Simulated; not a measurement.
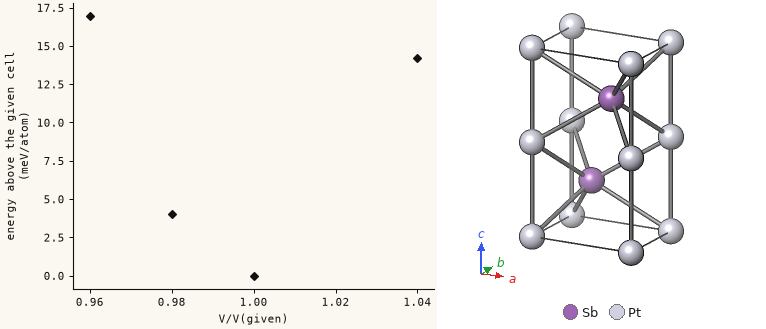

The picture above shows the energy above the given cell against V/V(given) for SbPt, space group P6_3/mmc (No. 194). The conventional cell is drawn beside the plot.

Cell as given: a = 4.115 Å, b = 4.115 Å, c = 5.498 Å, α = 90.00°, β = 90.00°, γ = 120.00°; 4 atoms.

Calculation: plane-wave density functional theory, PAW datasets, Gaussian smearing 0.05 eV: equation of state, the given zero-pressure cell scaled in volume with shape and atoms relaxed (as far as symmetry leaves them free). Level: LDA, no spin polarisation. The state reached is without moments.

exact exchange fraction 0; fraction rule fixed; exchange screening 0 1/Å; wave cutoff 420 eV; k mesh 6×6×4.

V(given) is 20.16 Å³/atom.

The point at V/V(given) 1.02 is left out of the plot. What does the calculation give there?

```
V/V(given)  energy above the given cell (meV/atom)
      1.02                                    3.74
```

Limits of the calculation: no spin-orbit coupling, which matters for these elements.

Timing: 5 of the runs behind this (LDA fixed-volume relaxation; inputs of 4 atoms) took 3 to 5.3 s of wall time each (median 4.2 s), on 4 threads of Arm Neoverse V1. The hosts were shared with other jobs. The program was a development build.
